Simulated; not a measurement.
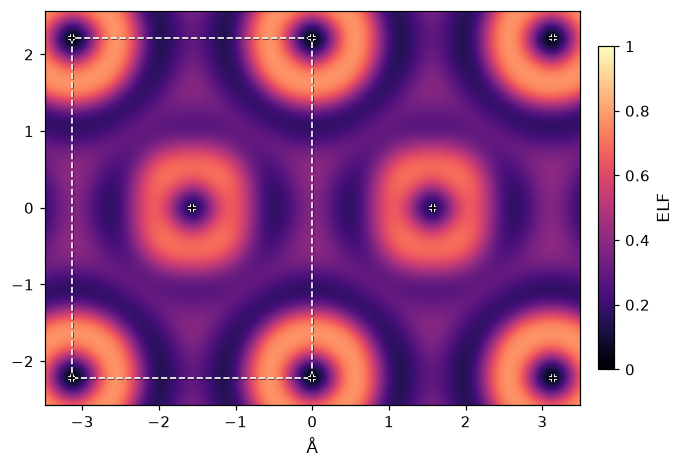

The electron localisation function on a plane through atoms (crosses mark nuclei in the plane).

Theory: DFT PBEsol, scalar-relativistic, plane waves, PAW.

Candidates:
A. NbRu, a = 3.14 Å, b = 3.14 Å, c = 3.14 Å, α = 90.00°, β = 90.00°, γ = 90.00°. Space group Pm-3m; computed without spin polarisation.
B. ZrC, a = 4.67 Å, b = 4.67 Å, c = 4.67 Å, α = 90.00°, β = 90.00°, γ = 90.00°. Space group Fm-3m.
C. YSi, a = 4.23 Å, b = 10.45 Å, c = 3.81 Å, α = 90.00°, β = 90.00°, γ = 90.00°. Space group Cmcm; a structure from a database of computed crystals, not necessarily the ambient phase.

**Which system is this?**

Candidate A: NbRu on the (11̄0) plane of the conventional cell, which holds Nb and Ru. Nb–Ru (2.72 Å): the ELF is about 0.25 at the midpoint; no localised pair shows between them.

Time and hardware: 3 timed runs behind this (inputs of 2 to 4 atoms) needed 4.4 s to 4.5 min of wall time each, on 1 to 2 threads of AMD EPYC 7R43 (Zen 3) or Intel Xeon at 2.5 GHz (Skylake/Cascade Lake). The hosts were shared, so the times are rough. The program was a development build.
